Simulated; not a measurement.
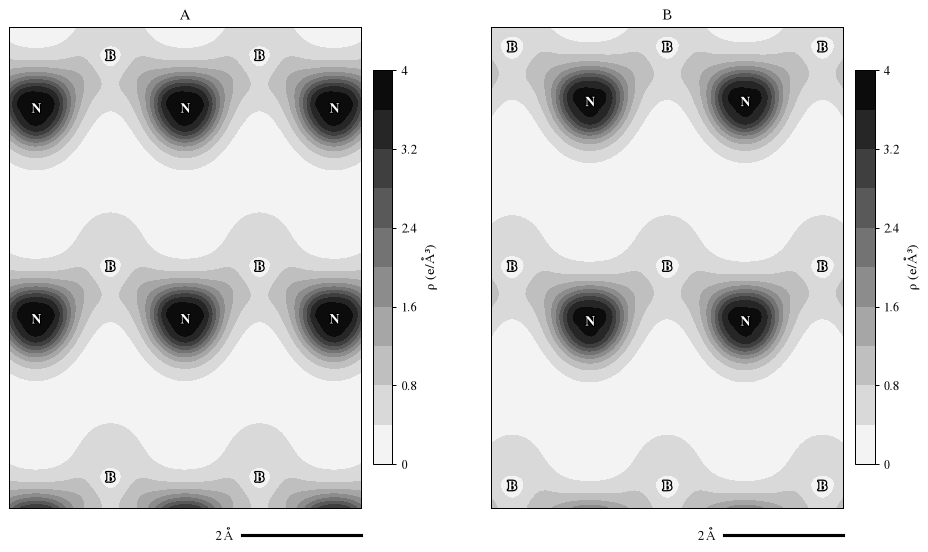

BN. The valence pseudo-density of two cells that differ in size, on the (101̄) plane of each (indices in the axes of the calculation cell), at one length scale and on one colour scale: B has 6.3 Å³ an atom and A 5.6.

Level of theory: DFT, LDA, PAW with the program's default frozen-core files, scalar-relativistic.

In a PAW calculation such maps are meaningful between the atoms, not at the nuclei.

Question: What changes from the larger cell to the smaller?

Answer: From the larger cell to the smaller, the shortest B–N contact goes from 1.60 to 1.53 Å, and the density at its midpoint from 1.3 to 1.5 e/Å³; the pressure goes from −30 to 14 GPa; the Kohn–Sham gap goes from 4.4 eV to 4.5 eV.

Two timed runs behind this (inputs of 2 atoms) needed 1.4 s of wall time each, on one thread of Intel Xeon Platinum 8488C (Sapphire Rapids). The hosts were shared with other jobs. The program was a development build.
